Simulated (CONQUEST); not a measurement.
## Density-of-states run of SiB$_{6}$

The run: density-of-states run of SiB$_{6}$ (7 atoms in the cell). Method and program: Kohn-Sham DFT of a periodic cell, PBE with D2, PseudoDojo NC PBE, no spin polarisation (CONQUEST 1.3).

The structure derives from an entry of the Crystallography Open Database. The geometry was changed: volume scaled by 1.08.

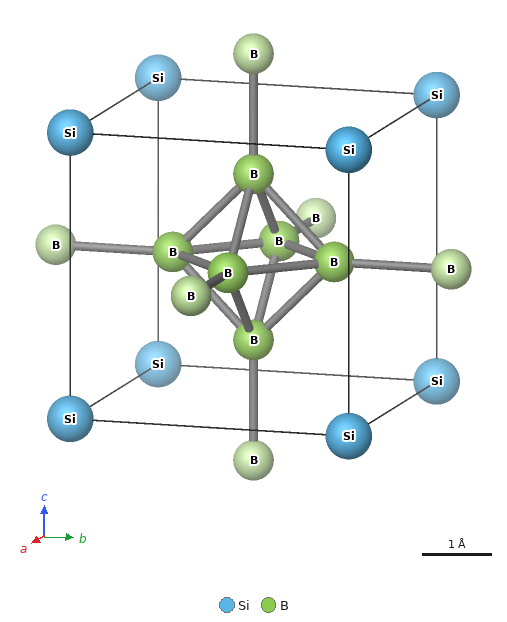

*The structure (ball-and-stick view of the cell of the calculation, seen slightly off an axis; neighbours outside the cell are drawn fainter).*

### The input
```
IO.Title SiB6
IO.Coordinates coords.dat
IO.FractionalAtomicCoords F
IO.Iprint 2
IO.Iprint_init 1
General.NumberOfSpecies 2
General.PseudopotentialType hamann
General.DistanceUnits A
General.DFT_D2 T
AtomMove.TypeOfRun static
AtomMove.FullStress T
Grid.GridCutoff 100
DM.SolutionMethod diagon
Diag.MPMesh T
Diag.GammaCentred T
Diag.MPMeshX 5
Diag.MPMeshY 5
Diag.MPMeshZ 5
Diag.kT 0.00734986
minE.SCTolerance 1e-8
SC.MaxIters 100
IO.AtomChargeOutput T
SC.KerkerPreCondition T
IO.writeDOS T
IO.write_proj_DOS T
IO.DumpChargeDensity T
IO.DumpTotPot T
%block ChemicalSpeciesLabel
1 28.090 Si
2 10.810 B
%endblock
```

Run as:
```bash
Conquest, then PostProcessCQ with the Process lines added to Conquest_input
```

### Log
```
Simulation cell dimensions:     4.2373 A  x     4.2373 A  x     4.2373 A

      Atomic coordinates (A )
         Atom         X         Y         Z  Species
            1    0.0000    0.0000    0.0000        1
            2    6.3258    4.0037    4.0037        2
            3    1.6815    4.0037    4.0037        2
            4    4.0037    6.3258    4.0037        2
            5    4.0037    4.0037    1.6815        2
            6    4.0037    1.6815    4.0037        2
            7    4.0037    4.0037    6.3258        2

         Monkhorst-Pack mesh:   5 x   5 x   5 gamma-centred
        This calculation includes non-local pseudopotentials,
         with a maximum core radius of      7.12043063

    Job title: SiB6
    Job to be run: static calculation

    Ground state search:
      Support functions represented with PAO basis
      1:1 PAO to SF mapping
      Non-spin-polarised electrons
      Solving for the K matrix using diagonalisation
      Using Fermi-Dirac smearing

    Integration grid size:     40 x   40 x   40

    Integration grid spacing:  0.106 A  x 0.106 A  x 0.106 A

    Number of species:  2
    --------------------------------------------------------
    |   #  mass (au)  Charge (e)  SF Rad (A )  NSF  Label  |
    --------------------------------------------------------
    |   1     28.090       4.000        3.920    4  Si     |
    |   2     10.810       3.000        3.814    4  B      |
    --------------------------------------------------------
          SCF tolerance:                 0.00000001
          SCF iterations:               100

    The functional used will be GGA PBE96

           radial cut-off to be used is taken to be max PAO cut-off radius for this species:    7.120431

           greatest ang. mom. for making density from PAOs:  1

           radial cut-off to be used is taken to be max PAO cut-off radius for this species:    6.814252

           greatest ang. mom. for making density from PAOs:  1
    Minimum blocs/proc is     1000. Maximum blocs/proc is     1000
    set_atom_dens: In set_atomic_density, electrons :      22.000000000000
 matrix_size & matrix_size_padH =           28          28

    Screened ion int: energy:     -12.057643363057 Ha

    new_SC_potl: Starting.  Tolerance:  0.10000E-07

    PulayMixSC: Starting Pulay mixing, A_up =  0.500 A_dn =  0.500
    PulayMixSC: Spin non-polarised calculation.
    PulayMixSC: with Kerker preconditioning, q0 =  0.100
          Harris-Foulkes Energy            :       -21.700246166949277 Ha
          GroundState Energy (E-(1/2)TS)   :       -21.700265484552858 Ha
          Free Energy (E-TS)               :       -21.700284802156439 Ha
          DFT Total Energy                 :       -21.496053320296287 Ha
          Total number of electrons        :        21.999999999998732
    PulayMixSC: Pulay iteration     1 residual:              0.61861E-02
          Harris-Foulkes Energy            :       -21.603529272888714 Ha
          GroundState Energy (E-(1/2)TS)   :       -21.603578959366292 Ha
          Free Energy (E-TS)               :       -21.603628645843873 Ha
          DFT Total Energy                 :       -21.549281330999364 Ha
          Total number of electrons        :        22.000008903405700
    PulayMixSC: Pulay iteration     2 residual:              0.31902E-02
          Harris-Foulkes Energy            :       -21.574068073957349 Ha
          GroundState Energy (E-(1/2)TS)   :       -21.575290155444538 Ha
          Free Energy (E-TS)               :       -21.576512236931727 Ha
          DFT Total Energy                 :       -21.568828459552797 Ha
          Total number of electrons        :        22.000021037450249
    PulayMixSC: Pulay iteration     3 residual:              0.91983E-03
          Harris-Foulkes Energy            :       -21.573063591348575 Ha
          GroundState Energy (E-(1/2)TS)   :       -21.573851940059164 Ha
          Free Energy (E-TS)               :       -21.574640288769753 Ha
          DFT Total Energy                 :       -21.572766617612068 Ha
          Total number of electrons        :        22.000021706958524
    PulayMixSC: Pulay iteration     4 residual:              0.33174E-03
          Harris-Foulkes Energy            :       -21.573115169280015 Ha
          GroundState Energy (E-(1/2)TS)   :       -21.573812632420577 Ha
          Free Energy (E-TS)               :       -21.574510095561138 Ha
          DFT Total Energy                 :       -21.573109343636006 Ha
          Total number of electrons        :        22.000025399921718
    PulayMixSC: Pulay iteration     5 residual:              0.41506E-04
          Harris-Foulkes Energy            :       -21.573134066646038 Ha
          GroundState Energy (E-(1/2)TS)   :       -21.573820583532967 Ha
          Free Energy (E-TS)               :       -21.574507100419897 Ha
          DFT Total Energy                 :       -21.573133772610603 Ha
          Total number of electrons        :        22.000025830403370
    PulayMixSC: Pulay iteration     6 residual:              0.92254E-05
          Harris-Foulkes Energy            :       -21.573141776991008 Ha
          GroundState Energy (E-(1/2)TS)   :       -21.573824260824651 Ha
          Free Energy (E-TS)               :       -21.574506744658290 Ha
          DFT Total Energy                 :       -21.573141749999738 Ha
          Total number of electrons        :        22.000025283576718
    PulayMixSC: Pulay iteration     7 residual:              0.22292E-05
          Harris-Foulkes Energy            :       -21.573140271680813 Ha
          GroundState Energy (E-(1/2)TS)   :       -21.573823586333265 Ha
          Free Energy (E-TS)               :       -21.574506900985714 Ha
          DFT Total Energy                 :       -21.573140270621856 Ha
          Total number of electrons        :        22.000024017968951
    PulayMixSC: Pulay iteration     8 residual:              0.42213E-06
          Harris-Foulkes Energy            :       -21.573140248115308 Ha
          GroundState Energy (E-(1/2)TS)   :       -21.573823771623925 Ha
          Free Energy (E-TS)               :       -21.574507295132545 Ha
          DFT Total Energy                 :       -21.573140248124677 Ha
          Total number of electrons        :        22.000024333352734
    PulayMixSC: Pulay iteration     9 residual:              0.43769E-07
          Harris-Foulkes Energy            :       -21.573140277029111 Ha
          GroundState Energy (E-(1/2)TS)   :       -21.573823801825753 Ha
          Free Energy (E-TS)               :       -21.574507326622392 Ha
          DFT Total Energy                 :       -21.573140277034561 Ha
          Total number of electrons        :        22.000025480260859
    PulayMixSC: Pulay iteration    10 residual:              0.21855E-07
          Harris-Foulkes Energy            :       -21.573140265759555 Ha
          GroundState Energy (E-(1/2)TS)   :       -21.573823789734718 Ha
          Free Energy (E-TS)               :       -21.574507313709876 Ha
          DFT Total Energy                 :       -21.573140265759164 Ha
          Total number of electrons        :        22.000026488758621
    PulayMixSC: Pulay iteration    11 residual:              0.36126E-08
    PulayMixSC: Reached SCF tolerance of  0.36126E-08 after     11 iterations
      | Number of electrons      =        22.000026
      |* band energy as 2Tr[K.H] =        -9.962420450900126 Ha
      |  screened ion-ion energy =       -12.057643363056501 Ha
      |  Ha correction           =        -0.821300433868913 Ha
      |  XC correction           =         1.324423134464580 Ha
      | GS Energy as E-(1/2)TS   =       -21.573823789734718 Ha
      | Free Energy as E-TS      =       -21.574507313709876 Ha
      |* Harris-Foulkes energy   =       -21.573140265759555 Ha
      |* DFT total energy        =       -21.573140265759164 Ha
      |  estimated accuracy      =        -0.000000000000391 Ha
    get_E_and_F: Change in energy during last step of electronic optimisation:  0.11270E-07

    BIBLIOGRAPHY: Please consider citing the following references in the conquest.bib file

    CONQUEST:         Bowler2002pt, Miyazaki2004, Nakata2020
    Basis:            Bowler2019
    DM:               Bowler:2006xr
    Pseudopotentials: Hamann2013, Bowler2019
    XC functional:    Perdew1996
```

### File coords.dat
```
    4.2373203960     0.0000000000     0.0000000000
    0.0000000000     4.2373203960     0.0000000000
    0.0000000000     0.0000000000     4.2373203960
7
  0.0000000000   0.0000000000   0.0000000000 1 T T T
  3.3474831128   2.1186601980   2.1186601980 2 T T T
  0.8898372832   2.1186601980   2.1186601980 2 T T T
  2.1186601980   3.3474831128   2.1186601980 2 T T T
  2.1186601980   2.1186601980   0.8898372832 2 T T T
  2.1186601980   0.8898372832   2.1186601980 2 T T T
  2.1186601980   2.1186601980   3.3474831128 2 T T T
```

### File PostProcessCQ.log
```
CONQUEST charge density conversion and STM image simulation

D. R. Bowler (UCL) and A. Nakata (NIMS)

  Creating projected density of states (pDOS); also generating DOS

  Calculating density of states (DOS)
    Reading k-points from eigenvalues file, not setting from input file
    Fermi level:     -0.24886 Ha   (=    -6.772 eV)
  Reading bands between   -0.100E+13Ha and    0.100E+13Ha
  Bands     1 to    28 were written out by CONQUEST
  DOS lower limit set by user:     -1.04890 Ha
  DOS upper limit set by user:      0.25110 Ha
  Sigma set by user:     0.005000 Ha
  Dividing DOS into   301 bins of width     0.004467 Ha
 iDOS_low is    0.0000000000000000
  DOS between      -1.069 Ha and Ef integrates to       22.000 electrons
  DOS between      -1.069 Ha and       0.271 Ha integrates to       44.286 electrons

  Calculating projected density of states (DOS)
    Resolving in l
    Producing pDOS for all atoms in cell
  Opening block file: hilbert_make_blk.dat
  Original run on        1 processors
  Results of integrating pDOS between      -1.069 and       0.271 Ha (electrons per atom).
       Atom       Total        l=0        l=1        l=2
          1       2.785      1.979      0.805
          2       3.203      0.879      2.323
          3       3.203      0.879      2.323
          4       3.203      0.879      2.323
          5       3.203      0.879      2.323
          6       3.203      0.879      2.323
          7       3.203      0.879      2.323
  Integrated pDOS:      22.000 electrons
```

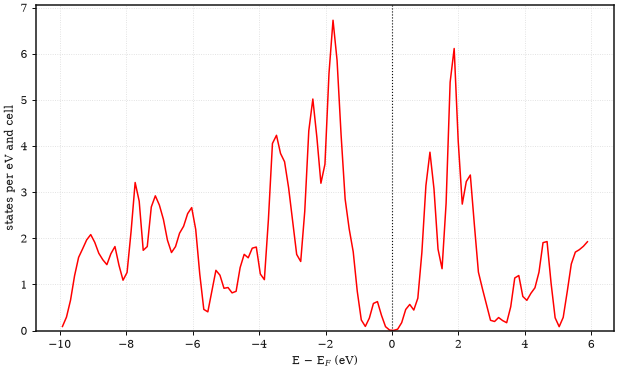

*Density of states from the levels on the mesh of the run, whose fine structure reflects that mesh, with energies from the Fermi level of the run.*

At the top of the window the curve may fall because the computed bands end.

### Results in brief

- outcome: converged
- space group (tolerance 0.01 Å): Pm-3m (221)
- electrons treated: 22
- free energy: −587.0723 eV
- Fermi energy of the self-consistent step: −6.772 eV
- gap on the k-point mesh: 0.94 eV
- hardware: 1 thread of Intel Xeon (Sapphire Rapids), 16 GiB of memory available, shared host
- wall time: 10 s
- peak memory: 0.21 GiB

### Notes

Settings chosen away from the usual ones: SC.KerkerPreCondition set to T; minE.SCTolerance set to 1e-8. Points of doubt noted for this run: output prints bohr positions as angstrom; small atomic basis.
